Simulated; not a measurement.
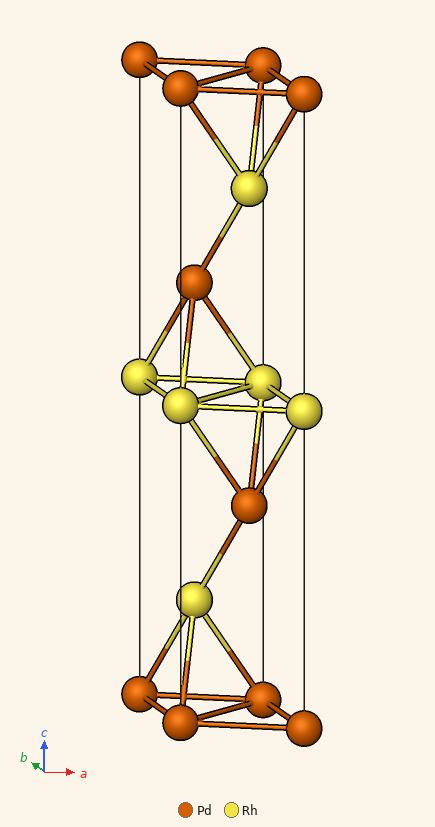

The image is a ball-and-stick drawing of a crystal, viewed slightly off an axis. The outline marks the conventional unit cell.

Cell parameters: a = 2.61 Å, b = 2.61 Å, c = 13.57 Å, α = 90.00°, β = 90.00°, γ = 120.00°.

What is the chemical formula?

PdRh. The cell holds 3 Pd, 3 Rh, counting shared atoms by their share.

Lattice type?

Rhombohedral (trigonal R) lattice; the crystal system is trigonal.

Which space group does it belong to?

R-3m (No. 166), with Pd on 3a and Rh on 3b.

What is the topology of the bonding, in broad terms?

The bonds build a three-dimensional framework.

The structure comes from a structure listed in the Materials Project. The cell was then strained or its atoms displaced on purpose. It went into a calculation with the program.

At this level of theory the cell isn't at rest (compressed, at 9 GPa), so its distances can differ from those at equilibrium, the more so the softer the solid.

Run time: the LDA single point behind this (2 atoms in its input) took 36 s on one thread (processor not recorded). The command was `dft run input.yaml --threads 1 --pin off --max-ram 1331MiB --backend cpu --events-out ev --progress --plain --runs-dir out`. The program was a development build.
